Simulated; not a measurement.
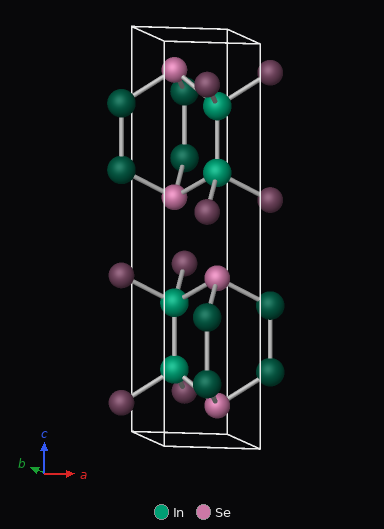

The crystal in a ball-and-stick representation, seen slightly off an axis. Lines trace the edges of the conventional unit cell. Bonded atoms from the next cells complete the picture, in fainter colours.

InSe, space group P6_3/mmc (No. 194), a = 4.018 Å, b = 4.018 Å, c = 16.926 Å, α = 90.00°, β = 90.00°, γ = 120.00°. Provenance: a structure as deposited in the Crystallography Open Database. Earlier steps of the study may have refined or changed the cell and positions. The program was used for an electronic-structure calculation on it.

This one geometry was computed with an electronic-structure code (DFT, plane waves, PAW) at six levels of theory: r2SCAN, PBE0, LDA, PBE, HSE06 and Hartree-Fock.

Which level gives the highest pressure at this volume, and what does that say about its equilibrium volume?

Answer. Highest: Hartree-Fock (3.3 GPa), which points to the largest equilibrium volume. Lowest, with the smallest volume: LDA (-1.7 GPa). Levels within 0.5 GPa of each other can't be told apart.

How does the band gap change with the level of theory?

Answer. LDA: a gap of 0.22 eV, direct; PBE: a gap of 0.45 eV, direct; r2SCAN: a gap of 0.88 eV, direct; HSE06: a gap of 1.19 eV, direct; PBE0: a gap of 1.78 eV, direct; Hartree-Fock: a gap of 6.74 eV, indirect.

Collect the results in a table.

Answer.
| level | cutoff (eV) | k-mesh of the run's cell | gap (eV) | pressure (GPa) |
| --- | --- | --- | --- | --- |
| r2SCAN | 500 | 12×12×2 | 0.88 | 0.8 |
| PBE0 | 420 | 6×6×2 | 1.78 | 0.6 |
| LDA | 420 | 12×12×2 | 0.22 | -1.7 |
| PBE | 420 | 12×12×2 | 0.45 | 2.4 |
| HSE06 | 420 | 6×6×2 | 1.19 | 0.7 |
| Hartree-Fock | 420 | 6×6×2 | 6.74 | 3.3 |

Gaps are taken on the k-mesh, the band path or extra points of each run.

Run times: 6 timed runs behind this (inputs of 8 atoms) took 12 s to 6.6 min of wall time each (median 3.1 min), on 4 threads of Arm Neoverse V1. Of these: LDA single point, 12 s; PBE band structure, 20 s; r2SCAN single point, 28 s; HSE06 single point, 5.7 min; PBE0 single point, 5.7 min. Launch command: `dft run input.yaml --threads 4 --pin off --max-ram 7372MiB --backend cpu --events-out ev --progress --plain --runs-dir out`. The times give a sense of scale, and aren't a controlled comparison. The hosts were shared, so the times are rough. The program was a development build.
